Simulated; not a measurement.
Given this structure:

```
CELL_PARAMETERS angstrom
3.28200 0.00000 0.00000
0.00000 4.64145 0.00000
0.00000 0.00000 4.64145
ATOMIC_POSITIONS crystal
Ti 0.00000 0.24300 0.75000
Ti 0.00000 0.75700 0.25000
Ti 0.50000 0.74300 0.75000
Ti 0.50000 0.25700 0.25000
```

Question: What crystal do these data define?

Answer: The element is titanium. It is base-centred orthorhombic, space group Cmcm (No. 63). The cell holds four atoms. The numbers of neighbours within bonding distance are Ti 8. Some metal-metal contacts may not be counted.

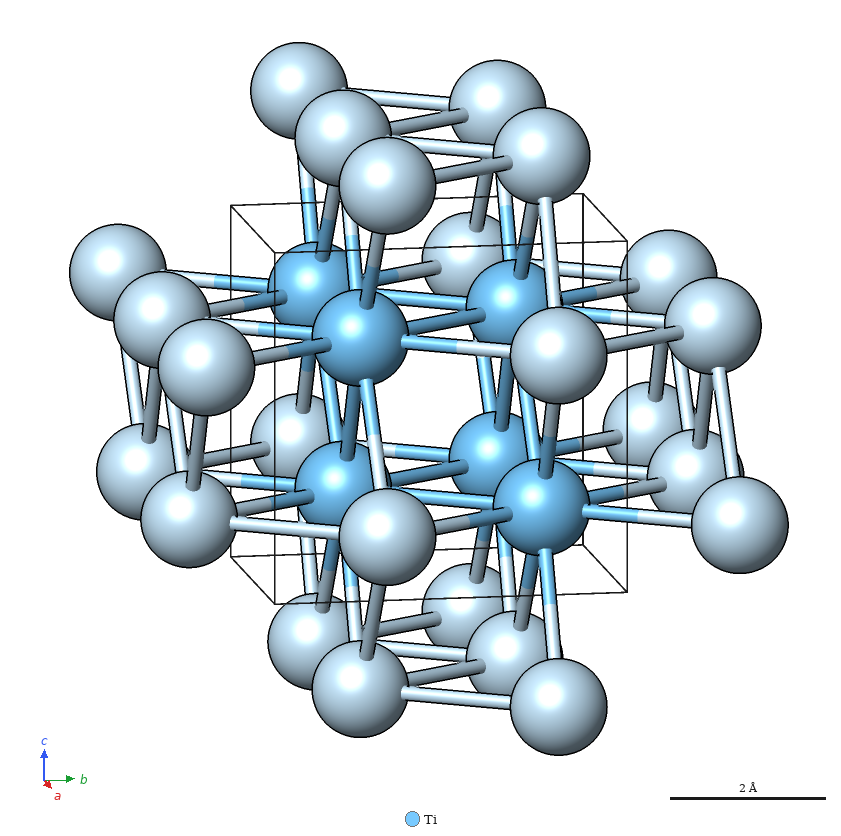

The image is a ball-and-stick drawing of a crystal, viewed slightly off an axis. The lines enclose the conventional unit cell; boundary atoms appear with their images. Atoms of adjacent cells appear where they bond to atoms in the box, in fainter colours. Colours: titanium blue.

The structure was taken from a measured structure from the Crystallography Open Database. The cell was then strained or its atoms displaced on purpose. An electronic-structure calculation with the program was run on it.

The r2SCAN single point behind this (2 atoms in its input) took 18 s on 2 threads of Arm Neoverse V1, with a peak memory of 0.65 GiB. Command: `dft run input.yaml --threads 2 --pin off --max-ram 5120MiB --backend cpu --events-out ev --progress --plain --runs-dir out`. The host was shared, so the time is rough. The program was a development build.
